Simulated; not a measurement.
```
Cu O
1.0
     4.04596    0.00000    0.00000
     0.00000    4.04596    0.00000
     0.00000    0.00000    7.34723
Cu O
6 4
Cartesian
  0.0000 0.0000 0.0000
  2.0230 2.0230 3.6736
  0.0000 2.0230 1.8368
  2.0230 0.0000 5.5104
  2.0230 0.0000 1.8368
  0.0000 2.0230 5.5104
  0.0000 2.0230 0.0000
  2.0230 0.0000 3.6736
  2.0230 0.0000 0.0000
  0.0000 2.0230 3.6736
```

Space group I4/mmm; a cell that goes back to a database of computed crystals (as listed there, or changed since), not necessarily the ambient phase.

Theory: Kohn-Sham DFT of a periodic cell, PBE, built-in PAW.

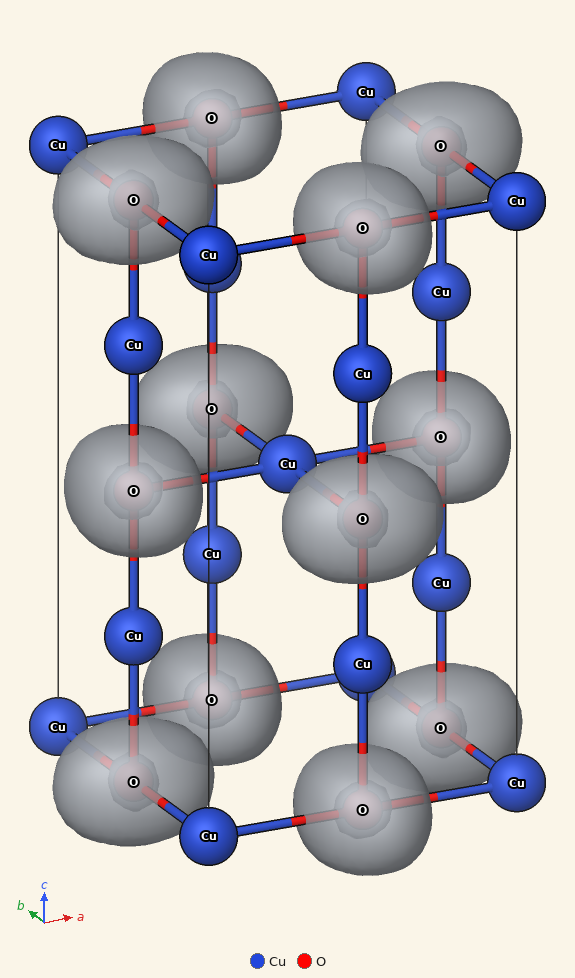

Cu$_{3}$O$_{2}$. Isosurface of the electron localisation function at 0.65 (grey), seen at an oblique angle. Core shells and regions of very low density are left out. Sticks mark near contacts.

Core electrons are frozen (PAW), and the valence fields are smoothed inside the atomic spheres.

Identify the bonds, lone pairs and shells in this picture.

Answer. The surface consists of four regions wrapped around O (the valence shell of each), counted in one cell of 10 atoms. Any copies at cell faces, edges or corners count once. Along the contacts the grid gives the following. Cu–O (1.84 Å): the ELF peaks at about 0.80 in the valence shell of O, 0.6 Å from its nucleus, and is about 0.20 at the midpoint; no shared electron pair shows on this line. Cu–O (2.02 Å): the ELF peaks at about 0.80 in the valence shell of O, 0.6 Å from its nucleus, and is about 0.20 at the midpoint: no shared electron pair shows on this line.

Metal or insulator at this level of theory?

Answer. It has no gap at the Fermi level in this calculation; for some compounds with open d or f shells that is a failure of the functional, or of the magnetic order tried, and not a property.

Run time: the PBE band structure behind this (5 atoms in its input) took 14 s of wall time on 2 threads of Arm Neoverse V1, with a peak memory of 0.54 GiB. Launch command: `dft run input.yaml --threads 2 --pin off --max-ram 5632MiB --backend cpu --events-out ev --progress --plain --runs-dir out`. The host was shared, so the time is rough. The program was a development build.
